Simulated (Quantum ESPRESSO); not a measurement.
## A series of single points on CaO

System: CaO (Fm-3m, 2 atoms in the cell).
Method: Kohn-Sham DFT of a periodic cell, LDA, GBRV 1.5 LDA, no spin polarisation (Quantum ESPRESSO 7.5).

The 7 runs differ only in the geometry, by an even scaling of the cell at fixed fractional positions. The structure derives from a Materials Project entry.

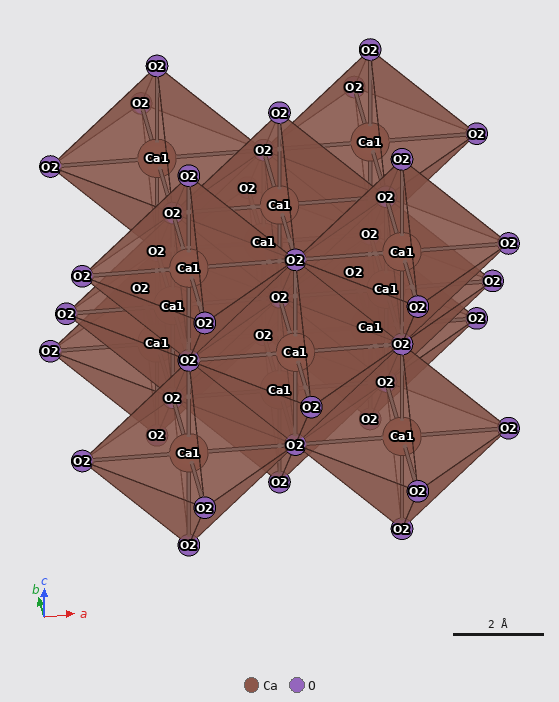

Figure 1. The structure of run 4 (polyhedral view of the cell 4 times as large as that of the calculation, set on its symmetry axes, seen at an oblique angle; polyhedra are completed across the faces of the cell; atoms are numbered from 1 in the order of the input). An atom can appear more than once, as a periodic image.

**Input of run 4**
```
&CONTROL
  calculation = 'scf'
  prefix = 'pwscf'
  outdir = './tmp'
  pseudo_dir = './pseudo'
  tstress = .true.
  disk_io = 'nowf'
/
&SYSTEM
  ibrav = 0
  nat = 2
  ntyp = 2
  ecutwfc = 45
  ecutrho = 360
  nbnd = 14
  occupations = 'smearing'
  smearing = 'fd'
  degauss = 0.00367493
/
&ELECTRONS
  conv_thr = 4d-10
  electron_maxstep = 120
  mixing_beta = 0.5
/
ATOMIC_SPECIES
Ca    40.0780 ca_lda_v1.uspp.F.UPF
O     15.9990 o_lda_v1.2.uspp.F.UPF
CELL_PARAMETERS angstrom
   0.0000000000    2.4035556960    2.4035556960
   2.4035556960    0.0000000000    2.4035556960
   2.4035556960    2.4035556960    0.0000000000
ATOMIC_POSITIONS crystal
Ca     0.0000000000    0.0000000000    0.0000000000
O      0.5000000000    0.5000000000    0.5000000000
K_POINTS automatic
10 10 10 0 0 0
```

Command:
```bash
OMP_NUM_THREADS=1 mpirun -n 2 pw.x -nk 2 -in pw.in > pw.out
```

Lattice vectors (Å) and fractional positions of run 4:
```
   0.000000    2.403556    2.403556
   2.403556    0.000000    2.403556
   2.403556    2.403556    0.000000
Ca  0.000000  0.000000  0.000000
O   0.500000  0.500000  0.500000
```

Run 2 differs from it as follows:
```diff
-   0.0000000000    2.4035556960    2.4035556960
-   2.4035556960    0.0000000000    2.4035556960
-   2.4035556960    2.4035556960    0.0000000000
+   0.0000000000    2.3710712315    2.3710712315
+   2.3710712315    0.0000000000    2.3710712315
+   2.3710712315    2.3710712315    0.0000000000
```

**Results, with one run withheld**

| run | volume per atom (Å³) | free energy per atom, from the lowest run given (meV) | pressure (GPa) | gap on the mesh (eV) |
| --- | --- | --- | --- | --- |
| 1 | 13.052 | 0.00 | 0.06 | 3.45 |
| 2 | 13.330 | ? | ? | ? |
| 3 | 13.608 | 8.19 | −4.87 | 3.48 |
| 4 | 13.886 | 18.29 | −6.94 | 3.49 |
| 5 | 14.163 | 31.67 | −8.78 | 3.50 |
| 6 | 14.441 | 48.17 | −10.43 | 3.50 |
| 7 | 14.719 | 67.37 | −11.89 | 3.51 |

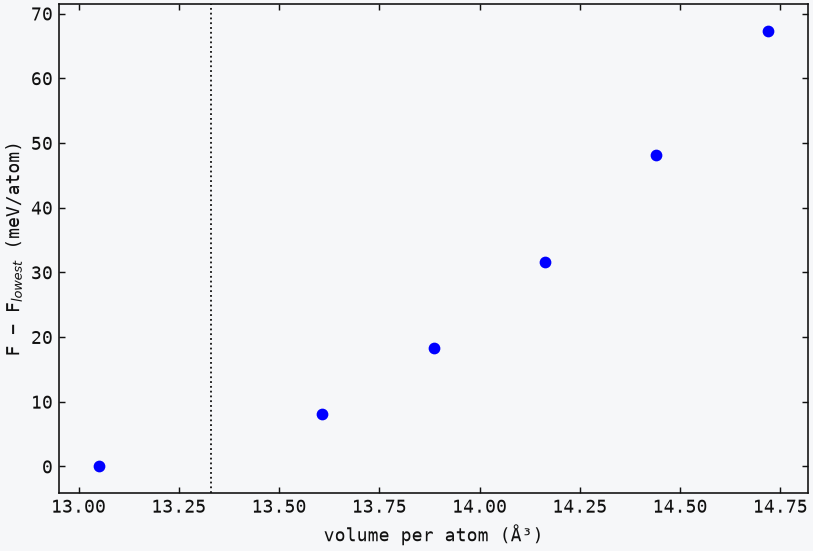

Figure 2. Free energy per atom of the runs given; the dotted line marks run 2.

Fit the runs given and predict run 2.

A cubic polynomial in V^(−2/3) (the Birch–Murnaghan form), fitted to the 6 runs given, misses them by at most 0.02 meV per atom. With x = V^(−2/3) − 0.17248 Å⁻², it reads F = 21.545 − 5557.4 x + 3.5471e+05 x² + 4.417e+05 x³ (meV per atom). At run 2 it gives 1.96 meV per atom, and the run itself gives 1.98. The slope of the fit gives a pressure −dF/dV of −2.41 GPa there, and the run prints −2.55 GPa. The two needn't agree exactly: the fit is approximate, and the printed stress is taken on a finite basis. The fit has its minimum at 13.073 Å³ per atom, where V d²F/dV² gives 129 GPa: the bulk modulus at this level, since symmetry fixes the shape and the positions. The gap on the mesh goes, without turning, from 3.45 eV in run 1 to 3.51 eV in run 7; run 2 has 3.47 eV. These are gaps of this functional on this mesh, which can miss the band edges; they aren't the measured gap.

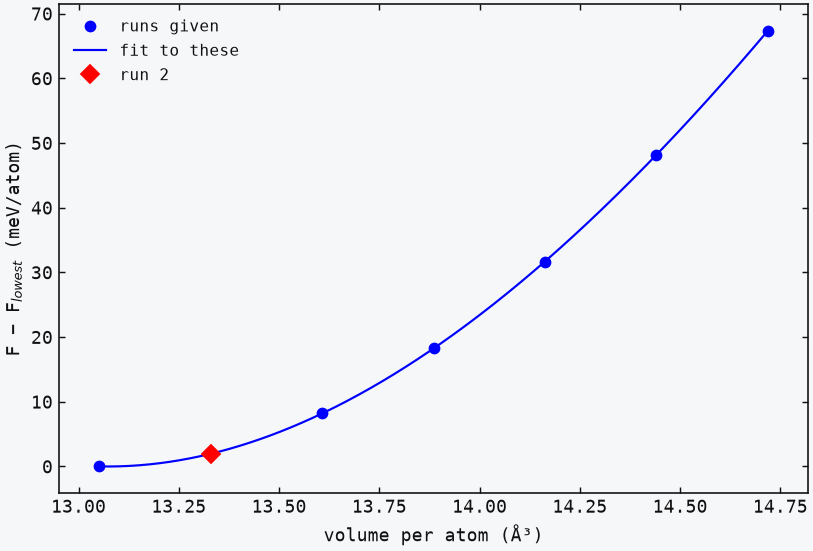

Figure 3. The fit and the withheld run.

**Some lines of the output (run 2)**
```
[...]
     total energy              =    -107.33823747 Ry
     total energy              =    -107.44952429 Ry
     total energy              =    -107.51132103 Ry
     total energy              =    -107.51219187 Ry
     total energy              =    -107.51220525 Ry
     total energy              =    -107.51221030 Ry
     total energy              =    -107.51221265 Ry
     total energy              =    -107.51221267 Ry
     total energy              =    -107.51221268 Ry
     the Fermi energy is     9.4171 ev
!    total energy              =    -107.51221268 Ry
     The total energy is F=E-TS. E is the sum of the following terms:
     Computing stress (Cartesian axis) and pressure
          total   stress  (Ry/bohr**3)                   (kbar)     P=      -25.46
```

Run times: 7 timed runs behind this (LDA single point; inputs of 2 atoms) needed 7.6 to 13 s of wall time each (median 12 s), on 2 MPI ranks of AMD EPYC 7R43 (Zen 3). The hosts were shared with other jobs, which can slow a run.
